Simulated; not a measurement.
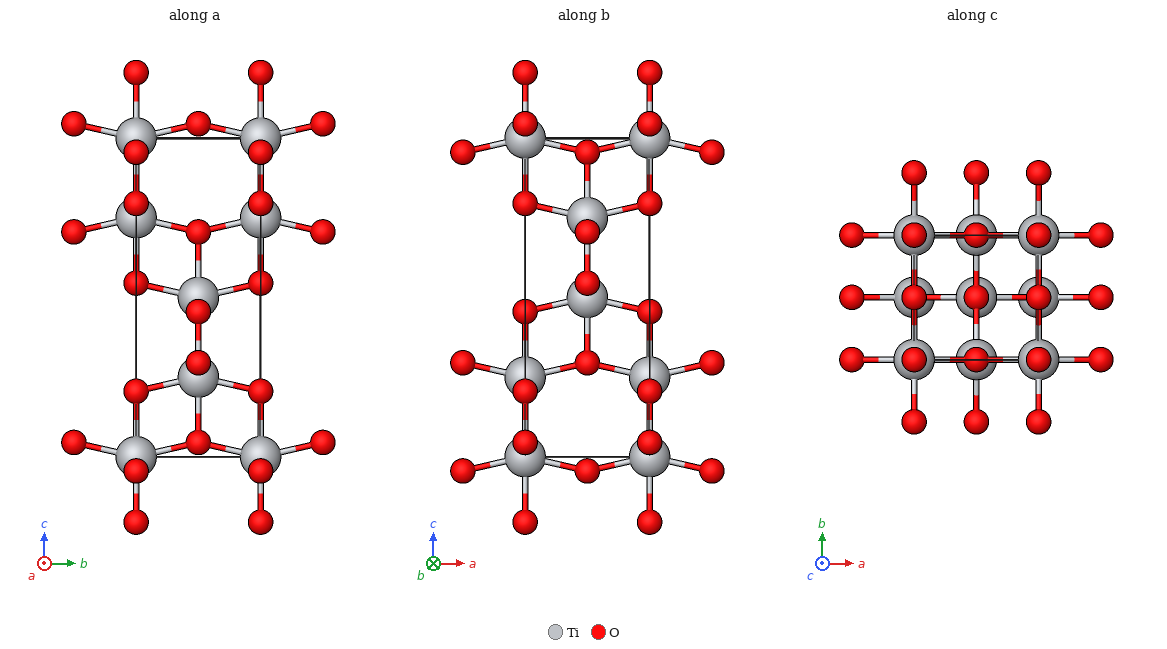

Shown here is a ball-and-stick view of the crystal, taken along the a axis, along the b axis and along the c axis. Atoms at the boundary of the conventional unit cell (the box) are drawn once for each face, edge or corner they touch. A few atoms beyond the faces are included.

Connected in the drawing: O–Ti up to 2.47 Å (cut-off distances).

The composition is TiO2.

What structure family is shown?

Anatase.

Describe the environment of the Ti atoms.

Each Ti has six O. Some metal-metal contacts may not be counted.

What lies around O?

Each O has three Ti.

The cell started as a structure listed in the Materials Project. Earlier steps of the study may have refined or changed the cell and positions. A calculation with the program used it as input.

A run of the calculation behind this (6 atoms in its input, 2 SCF iterations) took 16 s of wall time on one thread of Arm Neoverse V2, with a peak memory of 0.46 GiB. The host was shared, so the time is rough. The program was a development build.
